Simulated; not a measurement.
A periodic structure is given below.

```yaml
crystal:
  lattice:
    - [6.24417, 0.00000, 0.00000]
    - [0.00000, 3.35356, 0.00000]
    - [0.00000, 0.00000, 5.49971]
  atoms:
    - { symbol: In, position: [0.00000, 0.00000, 0.99711] }
    - { symbol: Ga, position: [0.16667, 0.50000, 0.49592] }
    - { symbol: N, position: [0.16667, 0.50000, 0.14601] }
    - { symbol: N, position: [0.00000, 0.00000, 0.60256] }
    - { symbol: In, position: [0.50000, 0.50000, 0.99711] }
    - { symbol: Ga, position: [0.66667, 0.00000, 0.49592] }
    - { symbol: N, position: [0.66667, 0.00000, 0.14601] }
    - { symbol: N, position: [0.50000, 0.50000, 0.60256] }
```

**What does this file describe?**

Its composition is InGaN₂. Its lattice is base-centred monoclinic, its space group Cm (No. 8). Content of the cell: 2 In, 2 Ga, 4 N (Z = 2). Each In atom has four N in a tetrahedral arrangement at 2.14 to 2.24 Å around it. Each Ga atom is coordinated by four N in a distorted tetrahedral arrangement at 1.92 to 2.16 Å. N takes two kinds of site: 2a with three In and one Ga in a distorted tetrahedral arrangement (2.14 to 2.24 Å to In, 1.92 Å to Ga); 2a with three Ga and one In in a tetrahedral arrangement (2.06 to 2.16 Å to Ga, 2.17 Å to In). The bonds build a three-dimensional framework.

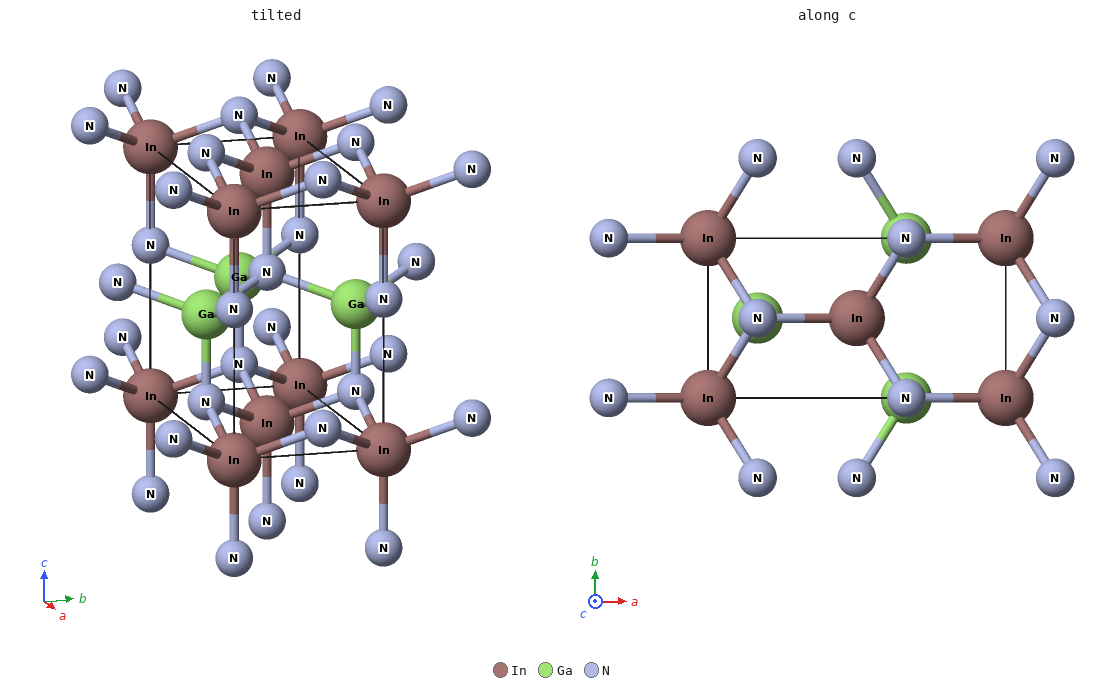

Ball-and-stick drawing of the structure, looking slightly off an axis and along the c axis. The edges of the conventional unit cell are marked. Some neighbours outside the box are added.

The structure was taken from a structure listed in the Materials Project. The cell was then strained or its atoms displaced on purpose. A calculation with the program used it as input.

At this level of theory the cell isn't at rest (stretched, at -9 GPa), so its distances can differ from those at equilibrium, the more so the softer the solid.

Timing: the PBEsol single point behind this (4 atoms in its input) needed 29 s of wall time on one thread of Intel Xeon 6975P-C (Granite Rapids), with a peak memory of 0.6 GiB. The command was `dft run input.yaml --threads 1 --pin off --max-ram 2560MiB --backend cpu --events-out ev --progress --plain --runs-dir out`. The host was shared, and the program was a development build.
